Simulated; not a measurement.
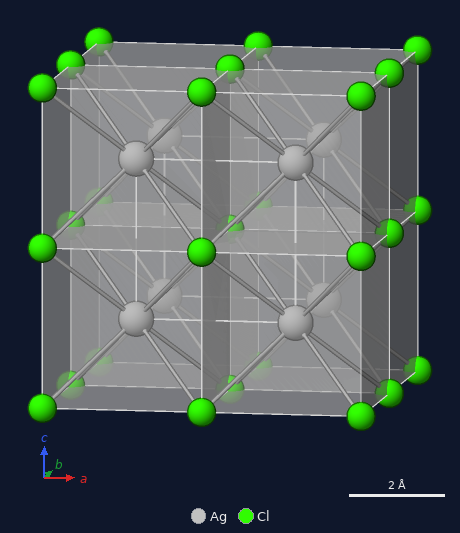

This is crystalline AgCl (set up in Pm-3m). Style: polyhedral. Shown: the cell of the calculation, slightly off an axis.

Theory: DFT, PBE, PAW with the program's default frozen-core files, scalar-relativistic. Settings: plane-wave cutoff 420 eV; k-point mesh 9 × 9 × 9; occupations fermi dirac; smearing width 0.01 eV; no spin polarisation.

Now this is done to it. All lengths are scaled by −2.0 % (volume −6.0 %), the atoms keeping their fractional coordinates. No relaxation follows.

What is the effect?

Answer. Energy change: +11.2 meV per atom. Pressure: −0.1 GPa before, 3.3 GPa after. All forces vanish by symmetry. Among the bonded contacts that change: Ag–Cl 2.974 → 2.913 Å. The space group stays Pm-3m (No. 221).

The changed structure in the same view:

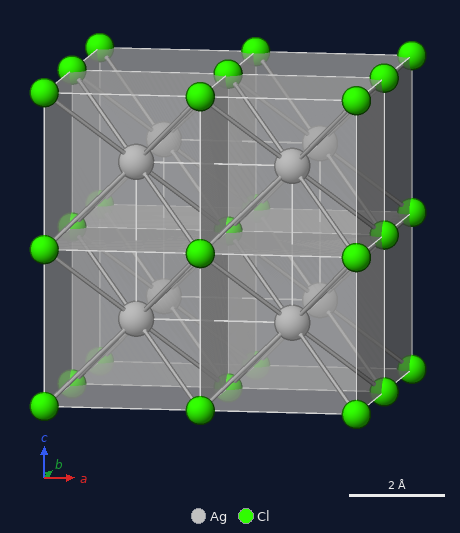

Run times: of two timed runs behind this (inputs of 2 atoms), the shorter took 3 s of wall time and the longer 10 s, on one thread of Intel Xeon Platinum 8375C (Ice Lake). The hosts were shared, so the times are rough. The program was a development build.
